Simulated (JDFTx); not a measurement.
Geometry relaxation of TaRu (part 2 of 2)

TaRu (Pm-3m, 2 atoms in the cell); Kohn-Sham DFT of a periodic cell, TPSS, SG15-PBE-1.2, no spin polarisation (JDFTx 1.7.0 (patched build)); cutoff 1088.45 eV, 2×2×2 k-mesh, fermi-dirac of 0.05 eV. The structure derives from an entry of the Crystallography Open Database. The settings are looser than a standard set-up, so the numbers are not reference values.

Geometry of the input (Å; fractional positions):
```
3.1870  0.0000  0.0000
0.0000  3.1870  0.0000
0.0000  0.0000  3.1870
Ta 0.5000  0.5000  0.5000
Ru 0.0000  0.0000  0.0000
```

What the program printed, continued:
```
# Strain tensor in Cartesian coordinates:
[  -0.00116034            0            0  ]
[            0  -0.00116034            0  ]
[            0            0  -0.00116034  ]

# Stress tensor in Cartesian coordinates [Eh/a0^3]:
[  0.000169762            0            0  ]
[            0  0.000169762            0  ]
[            0            0  0.000169762  ]

# Ionic positions in lattice coordinates:
ion Ta   0.500000000000000   0.500000000000000   0.500000000000000 1
ion Ru   0.000000000000000   0.000000000000000   0.000000000000000 1

# Forces in Cartesian coordinates:
force Ta   0.000000000000000  -0.000000000000000  -0.000000000000000 1
force Ru  -0.000000000000000  -0.000000000000000   0.000000000000000 1

# Energy components:
   Eewald =     -289.8820321414897307
       EH =       66.2494704653115889
     Eloc =     -168.8287938300732947
      Enl =      -49.7002304245749258
      Exc =      -30.0584618622450961
       KE =      129.8396234415928632
-------------------------------------
     Etot =     -342.3804243514786094
       TS =        0.0031590272442774
-------------------------------------
        F =     -342.3835833787229035

LatticeMinimize: Iter:   1  F: -342.383583378722903  |grad|_K:  1.063e-02  alpha:  1.000e+00  linmin: -1.000e+00

-------- Electronic minimization -----------
Will mix electronic and kinetic density at each iteration.
	FillingsUpdate:  mu: +1.020801085  nElectrons: 43.000000
	FillingsUpdate:  mu: +1.062590534  nElectrons: 43.000000
SCF: Cycle:  0   F: -342.342477194681408   dF: +3.150e-03   |Residual|: 1.214e+00   |deigs|: 1.483e-03
	FillingsUpdate:  mu: +1.050177995  nElectrons: 43.000000
SCF: Cycle:  1   F: -342.294437681946988   dF: +4.804e-02   |Residual|: 6.831e-01   |deigs|: 3.362e-02
	FillingsUpdate:  mu: +1.058921258  nElectrons: 43.000000
[... 12 further cycles ...]
SCF: Cycle: 14   F: -342.384026975432619   dF: -4.234e-10   |Residual|: 2.654e-06   |deigs|: 3.763e-07
	FillingsUpdate:  mu: +1.048534224  nElectrons: 43.000000
SCF: Cycle: 15   F: -342.384026975480424   dF: -4.781e-11   |Residual|: 7.933e-06   |deigs|: 1.039e-07
SCF: Converged (|Delta E|<1.000000e-09 for 2 iters).

Setting wave functions to eigenvectors of Hamiltonian
# Lattice vectors:
R =
[      5.96665            0            0  ]
[            0      5.96665            0  ]
[            0            0      5.96665  ]
unit cell volume = 212.419

# Strain tensor in Cartesian coordinates:
[  -0.00928218            0            0  ]
[            0  -0.00928218            0  ]
[            0            0  -0.00928218  ]

# Stress tensor in Cartesian coordinates [Eh/a0^3]:
[ -5.56361e-06            0            0  ]
[            0 -5.56361e-06            0  ]
[            0            0 -5.56361e-06  ]

# Ionic positions in lattice coordinates:
ion Ta   0.500000000000000   0.500000000000000   0.500000000000000 1
ion Ru   0.000000000000000   0.000000000000000   0.000000000000000 1

# Forces in Cartesian coordinates:
force Ta   0.000000000000000   0.000000000000000  -0.000000000000000 1
force Ru   0.000000000000000  -0.000000000000000  -0.000000000000000 1

# Energy components:
   Eewald =     -292.2584648665345526
       EH =       65.0614141994135053
     Eloc =     -165.3083895760493078
      Enl =      -49.6842894590299764
      Exc =      -30.0898218026619091
       KE =      129.8986213664196612
-------------------------------------
     Etot =     -342.3809301384425794
       TS =        0.0030968370378317
-------------------------------------
        F =     -342.3840269754804240

LatticeMinimize: Iter:   2  F: -342.384026975480424  |grad|_K:  3.399e-04  alpha:  1.000e+00  linmin:  1.000e+00

-------- Electronic minimization -----------
Will mix electronic and kinetic density at each iteration.
	FillingsUpdate:  mu: +1.048534224  nElectrons: 43.000000
	FillingsUpdate:  mu: +1.047248484  nElectrons: 43.000000
SCF: Cycle:  0   F: -342.384004921258281   dF: -1.016e-05   |Residual|: 3.421e-02   |deigs|: 1.289e-06
	FillingsUpdate:  mu: +1.047655972  nElectrons: 43.000000
SCF: Cycle:  1   F: -342.383918484837977   dF: +8.644e-05   |Residual|: 2.182e-02   |deigs|: 8.667e-04
	FillingsUpdate:  mu: +1.047625842  nElectrons: 43.000000
[... 9 further cycles ...]
SCF: Cycle: 11   F: -342.384027402041568   dF: -6.053e-10   |Residual|: 6.994e-05   |deigs|: 7.243e-07
	FillingsUpdate:  mu: +1.047714446  nElectrons: 43.000000
SCF: Cycle: 12   F: -342.384027402773143   dF: -7.316e-10   |Residual|: 1.889e-06   |deigs|: 9.068e-07
SCF: Converged (|Delta E|<1.000000e-09 for 2 iters).

Setting wave functions to eigenvectors of Hamiltonian
# Lattice vectors:
R =
[      5.96808            0            0  ]
[            0      5.96808            0  ]
[            0            0      5.96808  ]
unit cell volume = 212.571

# Strain tensor in Cartesian coordinates:
[  -0.00904517            0            0  ]
[            0  -0.00904517            0  ]
[            0            0  -0.00904517  ]

# Stress tensor in Cartesian coordinates [Eh/a0^3]:
[   -1.012e-07            0            0  ]
[            0   -1.012e-07            0  ]
[            0            0   -1.012e-07  ]

# Ionic positions in lattice coordinates:
ion Ta   0.500000000000000   0.500000000000000   0.500000000000000 1
ion Ru   0.000000000000000   0.000000000000000   0.000000000000000 1

# Forces in Cartesian coordinates:
force Ta   0.000000000000000   0.000000000000000   0.000000000000000 1
force Ru  -0.000000000000000  -0.000000000000000   0.000000000000000 1

# Energy components:
   Eewald =     -292.1885638569842740
       EH =       65.0962496878325680
     Eloc =     -165.4118222633195217
      Enl =      -49.6847657864850660
      Exc =      -30.0888977569428242
       KE =      129.8968704818128117
-------------------------------------
     Etot =     -342.3809294940862742
       TS =        0.0030979086868693
-------------------------------------
        F =     -342.3840274027731425

LatticeMinimize: Iter:   3  F: -342.384027402773143  |grad|_K:  6.187e-06  alpha:  1.000e+00  linmin: -1.000e+00

-------- Electronic minimization -----------
Will mix electronic and kinetic density at each iteration.
	FillingsUpdate:  mu: +1.047714446  nElectrons: 43.000000
	FillingsUpdate:  mu: +1.047692235  nElectrons: 43.000000
SCF: Cycle:  0   F: -342.384027398455487   dF: -5.248e-09   |Residual|: 4.867e-04   |deigs|: 3.301e-07
	FillingsUpdate:  mu: +1.047696549  nElectrons: 43.000000
SCF: Cycle:  1   F: -342.384027364102906   dF: +3.435e-08   |Residual|: 4.314e-04   |deigs|: 9.352e-06
	FillingsUpdate:  mu: +1.047696379  nElectrons: 43.000000
[... 7 further cycles ...]
SCF: Cycle:  9   F: -342.384027402804520   dF: -2.512e-11   |Residual|: 2.632e-05   |deigs|: 5.390e-07
	FillingsUpdate:  mu: +1.047700153  nElectrons: 43.000000
SCF: Cycle: 10   F: -342.384027402824074   dF: -1.955e-11   |Residual|: 1.012e-05   |deigs|: 8.498e-07
SCF: Converged (|Delta E|<1.000000e-09 for 2 iters).

Setting wave functions to eigenvectors of Hamiltonian
# Lattice vectors:
R =
[      5.96811            0            0  ]
[            0      5.96811            0  ]
[            0            0      5.96811  ]
unit cell volume = 212.574

# Strain tensor in Cartesian coordinates:
[  -0.00904109            0            0  ]
[            0  -0.00904109            0  ]
[            0            0  -0.00904109  ]

# Stress tensor in Cartesian coordinates [Eh/a0^3]:
[   1.1729e-07            0            0  ]
[            0   1.1729e-07            0  ]
[            0            0   1.1729e-07  ]

# Ionic positions in lattice coordinates:
ion Ta   0.500000000000000   0.500000000000000   0.500000000000000 1
ion Ru   0.000000000000000   0.000000000000000   0.000000000000000 1

# Forces in Cartesian coordinates:
force Ta  -0.000000000000000  -0.000000000000000  -0.000000000000000 1
force Ru  -0.000000000000000  -0.000000000000000   0.000000000000000 1

# Energy components:
   Eewald =     -292.1873623177455670
       EH =       65.0968653919260447
     Eloc =     -165.4136156182787261
      Enl =      -49.6847703522388500
      Exc =      -30.0888823318773646
       KE =      129.8968357608650877
-------------------------------------
     Etot =     -342.3809294673493469
       TS =        0.0030979354747136
-------------------------------------
        F =     -342.3840274028240742

LatticeMinimize: Iter:   4  F: -342.384027402824074  |grad|_K:  7.171e-06  alpha:  1.000e+00  linmin:  1.000e+00
LatticeMinimize: Converged (|Delta F|<1.000000e-06 for 2 iters).

Dumping 'run.eigStats' ...
	eMin: -1.639265 at state 0 ( [ +0.000000 +0.000000 +0.000000 ] spin 0 )
	HOMO: +1.047400 at state 3 ( [ +0.500000 +0.500000 +0.500000 ] spin 0 )
	mu  : +1.047700
	LUMO: +1.058709 at state 2 ( [ +0.000000 +0.500000 +0.500000 ] spin 0 )
	eMax: +1.588323 at state 1 ( [ +0.000000 +0.000000 +0.500000 ] spin 0 )
	HOMO-LUMO gap: +0.011309
	Optical gap  : +0.014584 at state 2 ( [ +0.000000 +0.500000 +0.500000 ] spin 0 )
Done!
```

Trajectory as extended XYZ (Å, eV, eV/Å), 5 frames, from step=0 to step=4:
```
2
Lattice="3.1870 0.0000 0.0000 0.0000 3.1870 0.0000 0.0000 0.0000 3.1870" Properties=species:S:1:pos:R:3:forces:R:3 step=0 energy=-9316.72819
Ta    1.5935    1.5935    1.5935    0.0000   0.0000   0.0000
Ru    0.0000    0.0000    0.0000    0.0000   0.0000   0.0000
2
Lattice="3.1833 0.0000 0.0000 0.0000 3.1833 0.0000 0.0000 0.0000 3.1833" Properties=species:S:1:pos:R:3:forces:R:3 step=1 energy=-9316.73193
Ta    1.5917    1.5917    1.5917    0.0000   0.0000   0.0000
Ru    0.0000    0.0000    0.0000    0.0000   0.0000   0.0000
2
Lattice="3.1574 0.0000 0.0000 0.0000 3.1574 0.0000 0.0000 0.0000 3.1574" Properties=species:S:1:pos:R:3:forces:R:3 step=2 energy=-9316.74400
Ta    1.5787    1.5787    1.5787    0.0000   0.0000   0.0000
Ru    0.0000    0.0000    0.0000    0.0000   0.0000   0.0000
2
Lattice="3.1582 0.0000 0.0000 0.0000 3.1582 0.0000 0.0000 0.0000 3.1582" Properties=species:S:1:pos:R:3:forces:R:3 step=3 energy=-9316.74401
Ta    1.5791    1.5791    1.5791    0.0000   0.0000   0.0000
Ru    0.0000    0.0000    0.0000    0.0000   0.0000   0.0000
2
Lattice="3.1582 0.0000 0.0000 0.0000 3.1582 0.0000 0.0000 0.0000 3.1582" Properties=species:S:1:pos:R:3:forces:R:3 step=4 energy=-9316.74401
Ta    1.5791    1.5791    1.5791    0.0000   0.0000   0.0000
Ru    0.0000    0.0000    0.0000    0.0000   0.0000   0.0000
```

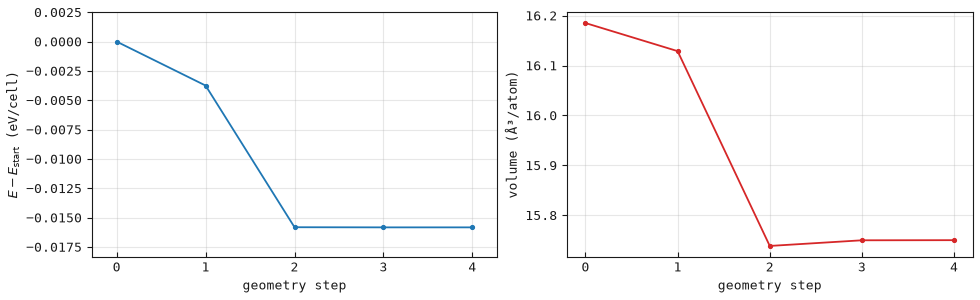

**Figure 1.** Progress of the relaxation, step by step (steps are counted from 0).

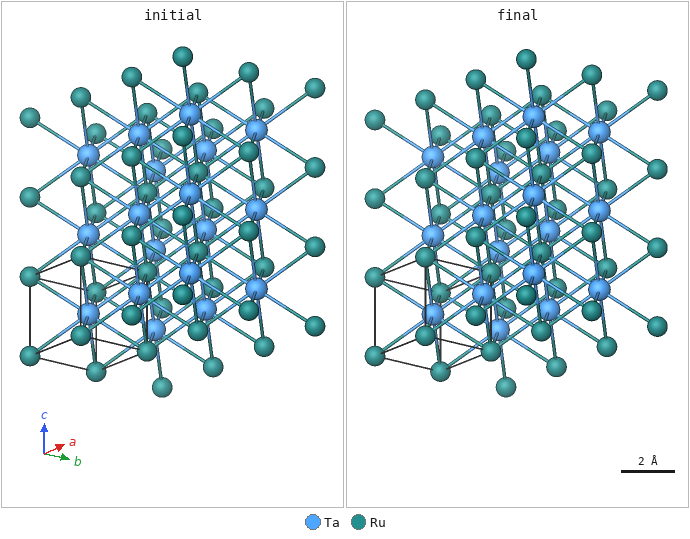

**Figure 2.** Before (left) and after (right) the relaxation, at one scale (ball-and-stick view of the cell of the calculation, repeated 3 × 2 × 3, seen at an oblique angle). The energy falls by 15.8 meV per cell of the calculation in 4 geometry steps. All forces vanish by symmetry, so only the cell relaxes. No atom moves by more than 0.005 Å relative to the cell. The drawn cell changes as follows: a = b = c 3.187 → 3.158 Å (−0.9 %); the volume changes by −2.7 %. Distances before and after: Ta1–Ru2 2.760 → 2.735 Å. The space group stays Pm-3m (No. 221). (Atoms are counted from 1 in the order of the input.)

Key numbers:

```csv
quantity,value
outcome,converged
space group (tolerance 0.01 Å),Pm-3m (221)
electrons treated,43
free energy,−9316.7440 eV
Fermi energy,28.509 eV
gap on the k-point mesh,none (metallic)
pressure,0.00 GPa
final volume,31.50 Å³
largest force (length of the vector) at the end,under 0.001 eV/Å
final cell,"a = 3.158 Å, b = 3.158 Å, c = 3.158 Å, α = 90.00°, β = 90.00°, γ = 90.00°"
```

Notes:

Settings chosen away from the usual ones: functional set to TPSS. The settings depart from the standard set-up of this series, which can bear on the numbers. Points of doubt noted for this run: coarse mesh; metagga forces on grid. Spin–orbit coupling is left out, which matters for Ta.

Hardware used: one thread of Intel Xeon 6975P-C (Granite Rapids). The host was shared with other jobs.
